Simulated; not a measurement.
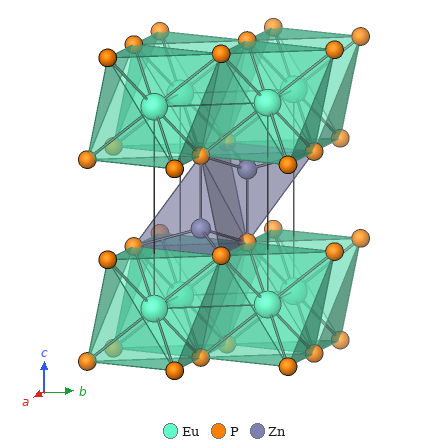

System: EuZn₂P₂, space group P-3m1 (No. 164). The picture shows the cell.

The given structure:
```xyz
5
Lattice="4.0960 0.0000 0.0000 -2.0480 3.5472 0.0000 0.0000 0.0000 7.0079" Properties=species:S:1:pos:R:3 pbc="T T T"
Eu    0.0000    0.0000    0.0000
P     2.0480    1.1824    5.1117
P     0.0000    2.3648    1.8962
Zn    2.0480    1.1824    2.5773
Zn    0.0000    2.3648    4.4305
```

One of the inputs:
```
crystal:
  lattice:
    - [4.0959919278, 0.0, 0.0]
    - [-2.0479959639, 3.5472330632, 0.0]
    - [0.0, 0.0, 7.0078811612]
  atoms:
    - { symbol: Eu, position: [0.0, 0.0, 0.0] }
    - { symbol: P, position: [0.6666666667, 0.3333333333, 0.7294231751] }
    - { symbol: P, position: [0.3333333333, 0.6666666667, 0.2705768249] }
    - { symbol: Zn, position: [0.6666666667, 0.3333333333, 0.3677766108] }
    - { symbol: Zn, position: [0.3333333333, 0.6666666667, 0.6322233892] }
basis:
  ecutwfc: 420
  ecutrho_ratio: 4
kpoints:
  mp_grid: { grid: [8, 8, 4] }
hamiltonian:
  xc: pbe
  hubbard: { sites: [{ species: Eu, l: f, u_eff: 6.0 }] }
scf:
  occupations: { method: gaussian, width: 0.05 }
output:
  forces: true
  stress: true
  eigenvalues: true
  populations: true
  hubbard: { sites: [{ species: Eu, l: f }] }
```

Launched with:
```bash
dft run input.yaml --threads 4 --pin off --max-ram 7168MiB --backend cpu --events-out ev --progress --plain --runs-dir out
```

Calculation: plane-wave density functional theory, PAW datasets, Gaussian smearing 0.05 eV: magnetic starts at the geometry given; energies counted from the first row's state on a like mesh; signs (u up, d down) over the magnetic atoms in order. Level: PBE, collinear spin. Hubbard U_eff: Eu 6 eV.

PAW set soft_2; wave cutoff 420 eV; k mesh of first row 8×8×4.

Key: 1 = ferromagnetic (signs u); 2 = no spin polarisation; 3 = small parallel starting moments (signs u).

What does the calculation give for the energy relative to the first start of each magnetic start?

Among these starts the lowest are no. 1 and no. 3, which are equal within what the calculation resolves; no. 2 is 1709 meV/atom higher. In rising order: no. 1 (0), no. 3 (0), no. 2 (1709), in meV/atom. The largest moment, in μB, is 6.869 for no. 1, 0.000 for no. 2 and 6.869 for no. 3. The pressure, in GPa, is −0.02 for no. 1, −3.31 for no. 2 and −0.02 for no. 3. The gap on the k mesh, in eV, is 0.3 for no. 1, 0.0 for no. 2 and 0.3 for no. 3.

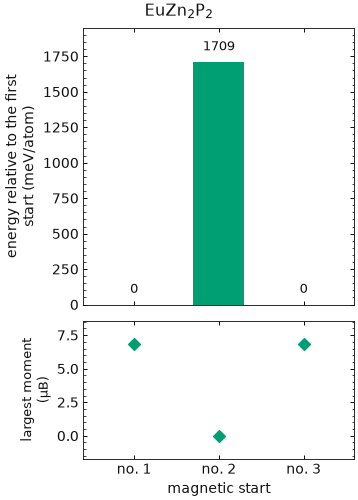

Wall-clock times with 5 atoms in the input, where recorded: PBE+U single point (2 runs), 4.7 to 8.4 s each; PBE+U fixed-volume relaxation, 7.8 s. They ran on 4 threads of Arm Neoverse V2. Each time covers all that its run computed. The hosts were shared, so the times are rough. The program was a development build.
